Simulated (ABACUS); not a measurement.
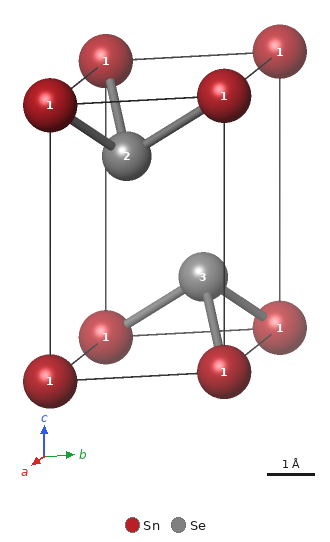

**Figure 1.** The structure as given in the input (ball-and-stick view of the cell of the calculation, seen slightly off an axis; atoms are numbered from 1 in the order of the input). Near neighbours in the crystal (not all of them lie inside the picture): Sn has 6 Se at 2.68 Å; Se has 3 Sn at 2.68 Å.

## SnSe₂: band-structure run

The run: band-structure run of SnSe₂ (3 atoms in the cell). Method and program: Kohn-Sham DFT of a periodic cell, rSCAN, SG15 ONCV 1.2 PBE, no spin polarisation (ABACUS 3.10.1).

The structure derives from an entry of the Crystallography Open Database. It belongs to a series of runs on one base structure; here: bands on the converged density.

## Input file
```
INPUT_PARAMETERS
suffix              SnSe2
calculation         nscf
basis_type          pw
pseudo_dir          ./
symmetry            -1
dft_functional      MGGA_X_RSCAN+MGGA_C_RSCAN
ecutwfc             101.0
pseudo_rcut         10
nspin               1
nbands              23
ks_solver           dav
smearing_method     fd
smearing_sigma      0.00367493
scf_thr             1e-08
scf_nmax            100
mixing_type         broyden
mixing_beta         0.7
mixing_tau          1
init_chg            file
pw_diag_thr         1e-07
out_band            1
kpar                4
```

## File STRU
```
ATOMIC_SPECIES
Sn 118.7100 Sn_ONCV_PBE-1.2.upf
Se 78.9710 Se_ONCV_PBE-1.2.upf

LATTICE_CONSTANT
1.8897261246

LATTICE_VECTORS
3.8110000000 0.0000000000 0.0000000000
-1.9055000000 3.3004228138 0.0000000000
0.0000000000 0.0000000000 6.1360000000

ATOMIC_POSITIONS
Direct

Sn
0.0
1
0.0000000000 0.0000000000 0.0000000000 1 1 1

Se
0.0
2
0.6666666667 0.3333333333 0.7510000000 1 1 1
0.3333333333 0.6666666667 0.2490000000 1 1 1
```

## File KPT
```
K_POINTS
12
Line
0.00000000 0.00000000 0.00000000 10 // G
0.50000000 0.00000000 0.00000000 10 // M
0.33333333 0.33333333 0.00000000 10 // K
0.00000000 0.00000000 0.00000000 10 // G
0.00000000 0.00000000 0.50000000 10 // A
0.50000000 0.00000000 0.50000000 10 // L
0.33333333 0.33333333 0.50000000 10 // H
0.00000000 0.00000000 0.50000000 1 // A
0.50000000 0.00000000 0.50000000 10 // L
0.50000000 0.00000000 0.00000000 1 // M
0.33333333 0.33333333 0.00000000 10 // K
0.33333333 0.33333333 0.50000000 1 // H
```

Run on 4 threads of Intel Xeon @ 2.50GHz (Skylake/Cascade Lake), 16 GiB of memory available, shared host.

Command:
```bash
OMP_NUM_THREADS=1 mpirun -np 4 abacus > log
```

## What the program printed
```
ABACUS v3.10.1

               Atomic-orbital Based Ab-initio Computation at UStc

 ------------------------------------------------------------------------------------

 READING GENERAL INFORMATION
                           global_out_dir = OUT.SnSe2/
                           global_in_card = INPUT
                               pseudo_dir = ./
                              orbital_dir =
                                    DSIZE = 4
                                    GSIZE = 1

 READING UNITCELL INFORMATION
                                    ntype = 2
                  lattice constant (Bohr) = 1.88973
              lattice constant (Angstrom) = 1

 READING ATOM TYPE 1
                               atom label = Sn
                      L=0, number of zeta = 1
                      L=1, number of zeta = 1
                      L=2, number of zeta = 1
             number of atom for this type = 1

 READING ATOM TYPE 2
                               atom label = Se
                      L=0, number of zeta = 1
                      L=1, number of zeta = 1
                      L=2, number of zeta = 1
             number of atom for this type = 2

                        TOTAL ATOM NUMBER = 3
DIRECT COORDINATES
    atom                   x                   y                   z     mag                  vx                  vy                  vz
taud_Sn1            0.0000000000        0.0000000000        0.0000000000  0.0000        0.0000000000        0.0000000000        0.0000000000
taud_Se1            0.6666666667        0.3333333333        0.7510000000  0.0000        0.0000000000        0.0000000000        0.0000000000
taud_Se2            0.3333333333        0.6666666667        0.2490000000  0.0000        0.0000000000        0.0000000000        0.0000000000

                          Volume (Bohr^3) = 520.823
                             Volume (A^3) = 77.178

 Lattice vectors: (Cartesian coordinate: in unit of a_0)
               +3.811                  +0                  +0
              -1.9055            +3.30042                  +0
                   +0                  +0              +6.136
 Reciprocal vectors: (Cartesian coordinate: in unit of 2 pi/a_0)
            +0.262398           +0.151496                  -0
                   -0           +0.302991                  -0
                   +0                  -0           +0.162973
 The esolver type has been set to : ksdft_pw

                PAO radial cut off (Bohr) = 10

 Read in pseudopotential file is Sn_ONCV_PBE-1.2.upf
                     pseudopotential type = NC
          exchange-correlation functional = PBE
                 nonlocal core correction = 0
                        valence electrons = 14
                                     lmax = 2
                           number of zeta = 0
                     number of projectors = 6
                           L of projector = 0
                           L of projector = 0
                           L of projector = 1
                           L of projector = 1
                           L of projector = 2
                           L of projector = 2
 XC functional updated to : MGGA_X_RSCAN+MGGA_C_RSCAN
          exchange-correlation functional = MGGA_X_RSCAN+MGGA_C_RSCAN
                PAO radial cut off (Bohr) = 10

 Read in pseudopotential file is Se_ONCV_PBE-1.2.upf
                     pseudopotential type = NC
          exchange-correlation functional = PBE
                 nonlocal core correction = 0
                        valence electrons = 6
                                     lmax = 2
                           number of zeta = 0
                     number of projectors = 6
                           L of projector = 0
                           L of projector = 0
                           L of projector = 1
                           L of projector = 1
                           L of projector = 2
                           L of projector = 2
 XC functional updated to : MGGA_X_RSCAN+MGGA_C_RSCAN
          exchange-correlation functional = MGGA_X_RSCAN+MGGA_C_RSCAN
     initial pseudo atomic orbital number = 0

 SETUP THE ELECTRONS NUMBER
            electron number of element Sn = 14
      total electron number of element Sn = 14
            electron number of element Se = 6
      total electron number of element Se = 12
            AUTOSET number of electrons:  = 26
                           occupied bands = 13
                                   NBANDS = 23
                                   NLOCAL = 27

%%%%%%%%%%%%%%%%%%%%%%%%%%%%%%%%%%%%%%%%%%%%%%%%%%%%%%%%%%%%%%%%%%%%%%%%%%%%%%%%%%%%%%%%%%%%%%%%%%%%%%%%%%
 Warning: the number of valence electrons in pseudopotential > 4 for Sn: [Kr] 4d10 5s2 5p2
 Pseudopotentials with additional electrons can yield (more) accurate outcomes, but may be less efficient.
 If you're confident that your chosen pseudopotential is appropriate, you can safely ignore this warning.
%%%%%%%%%%%%%%%%%%%%%%%%%%%%%%%%%%%%%%%%%%%%%%%%%%%%%%%%%%%%%%%%%%%%%%%%%%%%%%%%%%%%%%%%%%%%%%%%%%%%%%%%%%

 SETUP THE PLANE WAVE BASIS
 energy cutoff for charge/potential (unit:Ry) = 404
            fft grid for charge/potential = [ 48, 48, 75 ]
                        fft grid division = [ 1, 1, 1 ]
        big fft grid for charge/potential = [ 48, 48, 75 ]
                                     nbxx = 172800
                                     nrxx = 172800

 SETUP PLANE WAVES FOR CHARGE/POTENTIAL
                    number of plane waves = 71295
                         number of sticks = 1429

 PARALLEL PW FOR CHARGE/POTENTIAL
     PROC   COLUMNS(POT)             PW
        1           1429          71295
 --------------- sum -------------------
        1           1429          71295
                            number of |g| = 3179
                                  max |g| = 36.5438
                                  min |g| = 0

----------- Double Check Mixing Parameters Begin ------------
mixing_type: broyden
mixing_beta: 0.7
mixing_gg0: 1
mixing_gg0_min: 0.1
mixing_ndim: 8
----------- Double Check Mixing Parameters End ------------

 SETUP K-POINTS
                                    nspin = 1
                                   nkstot = 93
K-POINTS DIRECT COORDINATES
 KPOINTS    DIRECT_X    DIRECT_Y    DIRECT_Z  WEIGHT
       1  0.00000000  0.00000000  0.00000000  1.0000
       2  0.05000000  0.00000000  0.00000000  1.0000
       3  0.10000000  0.00000000  0.00000000  1.0000
       4  0.15000000  0.00000000  0.00000000  1.0000
       5  0.20000000  0.00000000  0.00000000  1.0000
       6  0.25000000  0.00000000  0.00000000  1.0000
       7  0.30000000  0.00000000  0.00000000  1.0000
       8  0.35000000  0.00000000  0.00000000  1.0000
       9  0.40000000  0.00000000  0.00000000  1.0000
      10  0.45000000  0.00000000  0.00000000  1.0000
      11  0.50000000  0.00000000  0.00000000  1.0000
      12  0.48333333  0.03333333  0.00000000  1.0000
      13  0.46666667  0.06666667  0.00000000  1.0000
      14  0.45000000  0.10000000  0.00000000  1.0000
      15  0.43333333  0.13333333  0.00000000  1.0000
      16  0.41666666  0.16666666  0.00000000  1.0000
      17  0.40000000  0.20000000  0.00000000  1.0000
      18  0.38333333  0.23333333  0.00000000  1.0000
      19  0.36666666  0.26666666  0.00000000  1.0000
      20  0.35000000  0.30000000  0.00000000  1.0000
      21  0.33333333  0.33333333  0.00000000  1.0000
      22  0.30000000  0.30000000  0.00000000  1.0000
      23  0.26666666  0.26666666  0.00000000  1.0000
      24  0.23333333  0.23333333  0.00000000  1.0000
      25  0.20000000  0.20000000  0.00000000  1.0000
      26  0.16666666  0.16666666  0.00000000  1.0000
      27  0.13333333  0.13333333  0.00000000  1.0000
      28  0.10000000  0.10000000  0.00000000  1.0000
      29  0.06666667  0.06666667  0.00000000  1.0000
      30  0.03333333  0.03333333  0.00000000  1.0000
[... 63 further k points ...]

           k-point number in this process = 24
       minimum distributed K point number = 23

[... K-POINTS CARTESIAN COORDINATES: 24 rows ...]

[... K-POINTS DIRECT COORDINATES: 24 rows ...]

 SETUP PLANE WAVES FOR WAVE FUNCTIONS
     energy cutoff for wavefunc (unit:Ry) = 101
              fft grid for wave functions = [ 48, 48, 75 ]
                    number of plane waves = 10539
                         number of sticks = 409

 PARALLEL PW FOR WAVE FUNCTIONS
     PROC   COLUMNS(POT)             PW
        1            409          10539
 --------------- sum -------------------
        1            409          10539

 SETUP NONLOCAL PSEUDOPOTENTIALS IN PLANE WAVE BASIS
 Sn non-local projectors:
 projector 1 L=0
 projector 2 L=0
 projector 3 L=1
 projector 4 L=1
 projector 5 L=2
 projector 6 L=2
 Se non-local projectors:
 projector 1 L=0
 projector 2 L=0
 projector 3 L=1
 projector 4 L=1
 projector 5 L=2
 projector 6 L=2
      TOTAL NUMBER OF NONLOCAL PROJECTORS = 54

 Init Non-Local PseudoPotential table :
 Init Non-Local-Pseudopotential done.

                                     npwx = 8974

 -------------------------------------------
 NONSELF-CONSISTENT
 -------------------------------------------
                                 init_chg = file
 try to read charge from file
 Read in the charge density: OUT.SnSe2//SnSe2-CHARGE-DENSITY.restart
 try to read kinetic energy density from file
 Read in the kinetic energy density: OUT.SnSe2//SnSe2-TAU-DENSITY.restart

 PW ALGORITHM --------------- ION=   1  ELEC=   1--------------------------------

 k(1/93) Iter steps (avg)=18 threshold=1e-07

 k(2/93) Iter steps (avg)=17 threshold=1e-07
 k(3/93) Iter steps (avg)=16 threshold=1e-07
 k(4/93) Iter steps (avg)=16 threshold=1e-07
 k(5/93) Iter steps (avg)=18 threshold=1e-07
 k(6/93) Iter steps (avg)=18 threshold=1e-07
 k(7/93) Iter steps (avg)=21 threshold=1e-07
 k(8/93) Iter steps (avg)=21 threshold=1e-07
 k(9/93) Iter steps (avg)=19 threshold=1e-07
 k(10/93) Iter steps (avg)=19 threshold=1e-07
 k(11/93) Iter steps (avg)=18 threshold=1e-07
 k(12/93) Iter steps (avg)=19 threshold=1e-07
 k(13/93) Iter steps (avg)=18 threshold=1e-07
 k(14/93) Iter steps (avg)=19 threshold=1e-07
 k(15/93) Iter steps (avg)=21 threshold=1e-07
 k(16/93) Iter steps (avg)=21 threshold=1e-07
 k(17/93) Iter steps (avg)=18 threshold=1e-07
 k(18/93) Iter steps (avg)=19 threshold=1e-07
 k(19/93) Iter steps (avg)=19 threshold=1e-07
 k(20/93) Iter steps (avg)=19 threshold=1e-07
 k(21/93) Iter steps (avg)=17 threshold=1e-07
 k(22/93) Iter steps (avg)=17 threshold=1e-07
 k(23/93) Iter steps (avg)=21 threshold=1e-07
 k(24/93) Iter steps (avg)=21 threshold=1e-07
[... levels at 24 k points of this process ...]

 Density error is 0.00000000000
                          Error Threshold = 1.00000000000e-07
----------------------------------------------------------
     Energy           Rydberg                 eV
----------------------------------------------------------
 E_KohnSham     -157.8368093596      -2147.4799614300
 E_KS(sigma->0) -157.8368075750      -2147.4799371494
 E_Harris       -157.8368093596      -2147.4799614300
 E_band         -8.3542997312        -113.6660791437
 E_one_elec     -68.6672839717       -934.2663281991
 E_Hartree      45.4956289966        618.9997884473
 E_xc           -22.4913234935       -306.0101550728
 E_Ewald        -112.1738273218      -1526.2032180441
 E_entropy(-TS) -0.0000035692        -0.0000485612
 E_descf        0.0000000000         0.0000000000
 E_exx          0.0000000000         0.0000000000
 E_Fermi        0.5493899783         7.4748341292
----------------------------------------------------------

 charge density convergence is achieved
 final etot is -2147.4799614 eV
 EFERMI = 7.4748341292 eV

 STATE ENERGY(eV) AND OCCUPATIONS    NSPIN == 1
 1/24 kpoint (Cartesian) = 0.0000 0.0000 0.0000 (8953 pws)
       1       -14.1441      0.0215054
       2       -14.1441      0.0215054
       3       -14.0687      0.0215054
       4       -14.0584      0.0215054
       5       -14.0584      0.0215054
       6       -7.56488      0.0215054
       7       -5.71105      0.0215054
       8       0.726338      0.0215054
       9        6.29971      0.0215054
      10        6.29971      0.0215054
      11        6.67715      0.0215054
      12        6.67715      0.0215054
      13        7.03048      0.0215024
      14        8.19478    1.19988e-08
      15        10.3510    2.24238e-27
      16        11.9132    6.04427e-41
      17        11.9132    6.04427e-41
      18        15.8352    5.18982e-75
      19        16.6868    2.07971e-82
      20        16.6868    2.07971e-82
      21        17.1752    1.19156e-86
      22        17.8268        0.00000
      23        18.5286        0.00000

 2/24 kpoint (Cartesian) = 0.013120 0.0075748 0.0000 (8974 pws)
       1       -14.1459      0.0215054
       2       -14.1431      0.0215054
       3       -14.0678      0.0215054
       4       -14.0590      0.0215054
       5       -14.0581      0.0215054
       6       -7.53861      0.0215054
       7       -5.69275      0.0215054
       8       0.731267      0.0215054
       9        5.91612      0.0215054
      10        6.15320      0.0215054
      11        6.54754      0.0215054
      12        6.76634      0.0215054
      13        7.05473      0.0215006
      14        8.47347    4.55551e-11
      15        10.5341    5.75297e-29
      16        11.8190    3.97842e-40
      17        11.9688    1.98945e-41
      18        15.9476    5.47852e-76
      19        16.2964    5.11972e-79
      20        16.7244    9.81069e-83
      21        17.1580    1.67958e-86
      22        17.7150        0.00000
      23        18.3424        0.00000

 3/24 kpoint (Cartesian) = 0.026240 0.015150 0.0000 (8940 pws)
       1       -14.1514      0.0215054
       2       -14.1405      0.0215054
       3       -14.0656      0.0215054
       4       -14.0604      0.0215054
       5       -14.0571      0.0215054
       6       -7.46030      0.0215054
       7       -5.63961      0.0215054
       8       0.740753      0.0215054
       9        5.21282      0.0215054
      10        5.87480      0.0215054
      11        6.15431      0.0215054
      12        6.88151      0.0215052
      13        7.06195      0.0214998
      14        8.99295    1.40073e-15
      15        10.9074    3.29230e-32
      16        11.7030    4.04732e-39
      17        12.1219    9.30739e-43
      18        15.6451    2.32390e-73
      19        16.1597    7.88150e-78
      20        16.8131    1.66389e-83
      21        16.9849    5.35462e-85
      22        17.4518    4.71349e-89
      23        18.1866        0.00000

 4/24 kpoint (Cartesian) = 0.039360 0.022724 0.0000 (8918 pws)
       1       -14.1603      0.0215054
       2       -14.1367      0.0215054
       3       -14.0654      0.0215054
       4       -14.0591      0.0215054
       5       -14.0553      0.0215054
       6       -7.33156      0.0215054
       7       -5.55701      0.0215054
       8       0.737393      0.0215054
       9        4.48362      0.0215054
      10        5.56540      0.0215054
      11        5.64819      0.0215054
      12        6.94575      0.0215048
      13        7.03189      0.0215023
      14        9.36491    8.23211e-19
      15        11.0441    2.14148e-33
      16        12.0313    5.69733e-42
      17        12.3335    1.35201e-44
      18        15.0566    3.00416e-68
      19        16.0199    1.29128e-76
      20        16.9167    2.09586e-84
      21        17.0487    1.49511e-85
      22        17.3858    1.76495e-88
      23        18.2870        0.00000

 5/24 kpoint (Cartesian) = 0.052480 0.030299 0.0000 (8936 pws)
       1       -14.1717      0.0215054
       2       -14.1324      0.0215054
       3       -14.0684      0.0215054
       4       -14.0538      0.0215054
       5       -14.0525      0.0215054
       6       -7.15551      0.0215054
       7       -5.45424      0.0215054
       8       0.688909      0.0215054
       9        3.83565      0.0215054
      10        5.12746      0.0215054
      11        5.25844      0.0215054
      12        6.95866      0.0215047
      13        6.96212      0.0215046
      14        9.36289    8.57213e-19
      15        11.1622    2.01522e-34
      16        12.5474    1.87240e-46
      17        12.6215    4.25404e-47
      18        14.5646    5.64069e-64
      19        15.7791    1.59467e-74
      20        17.0768    8.53273e-86
      21        17.2746    1.63382e-87
      22        17.5509        0.00000
      23        18.6540        0.00000

 6/24 kpoint (Cartesian) = 0.065600 0.037874 0.0000 (8934 pws)
       1       -14.1847      0.0215054
       2       -14.1284      0.0215054
       3       -14.0719      0.0215054
       4       -14.0485      0.0215054
       5       -14.0474      0.0215054
       6       -6.93748      0.0215054
       7       -5.34490      0.0215054
       8       0.554082      0.0215054
       9        3.33507      0.0215054
      10        4.65209      0.0215054
      11        4.97392      0.0215054
      12        6.84026      0.0215053
      13        6.93497      0.0215049
      14        9.10075    1.62191e-16
      15        11.3347    6.40513e-36
      16        12.7116    7.02882e-48
      17        13.1374    1.40592e-51
      18        14.1790    1.26131e-60
      19        15.8525    3.67512e-75
      20        17.2781    1.52268e-87
      21        17.3856    1.77218e-88
      22        18.1357        0.00000
      23        19.2177        0.00000

[... levels at 18 further k points ...]

 --------------------------------------------
 !FINAL_ETOT_IS -2147.479961429959 eV
 --------------------------------------------

 Output bands in file: OUT.SnSe2/BANDS_1.dat
```

## Summary

```tsv
quantity	value
outcome	converged
space group (tolerance 0.01 Å)	P-3m1 (164)
electrons treated	26
Fermi energy of the self-consistent step	7.435 eV
gap on the band path	0.75 eV
wall time	2 min (CPU time 7.8 min)
peak memory	0.88 GiB
```
